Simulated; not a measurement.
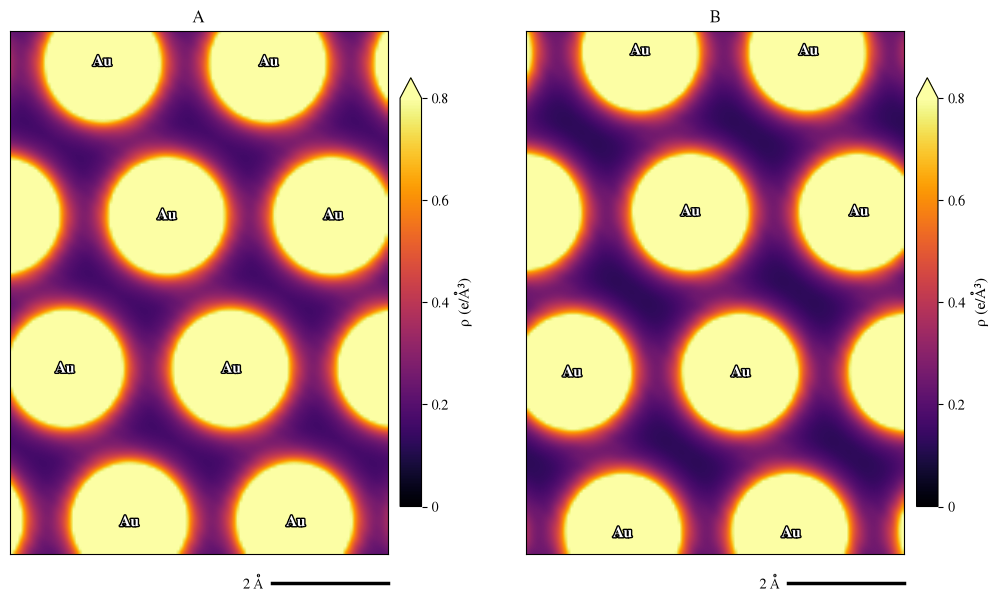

Au. The valence pseudo-density of two cells that differ in size and shape, on the (010) plane of each (indices in the axes of the calculation cell), at one length scale and on one colour scale; one has 18.1 and the other 18.9 Å³ an atom.

Space group I4/mmm; a cell that goes back to a database of computed crystals (as listed there, or changed since), not necessarily the ambient phase; computed without spin polarisation.

The calculation used an electronic-structure code, DFT PBEsol, scalar-relativistic, plane waves, PAW.

The larger cell:

```
CELL_PARAMETERS angstrom
-1.72356 1.72356 1.59098
1.72356 -1.72356 1.59098
1.72356 1.72356 -1.59098
ATOMIC_POSITIONS crystal
Au 0.00000 0.00000 0.00000
```

The smaller cell: a = 2.875 Å, b = 2.875 Å, c = 2.875 Å, α = 112.80°, β = 112.80°, γ = 103.00°.

Q: Which is the denser cell? Describe the effect of the change.

A: Panel A is the smaller cell, by 4 % in volume. From the larger cell to the smaller, the shortest Au–Au contact goes from 2.91 to 2.88 Å, and the density at its midpoint from 0.26 to 0.28 e/Å³; the pressure goes from −13 to −9 GPa.

Of two timed runs behind this (PBEsol single point), the shorter needed 20 s of wall time and the longer 24 s, on one thread of Intel Xeon at 2.5 GHz (Skylake/Cascade Lake). Launch command: `dft run input.yaml --threads 1 --pin off --max-ram 2560MiB --backend cpu --events-out ev --progress --plain --runs-dir out`. The hosts were shared, and the program was a development build.
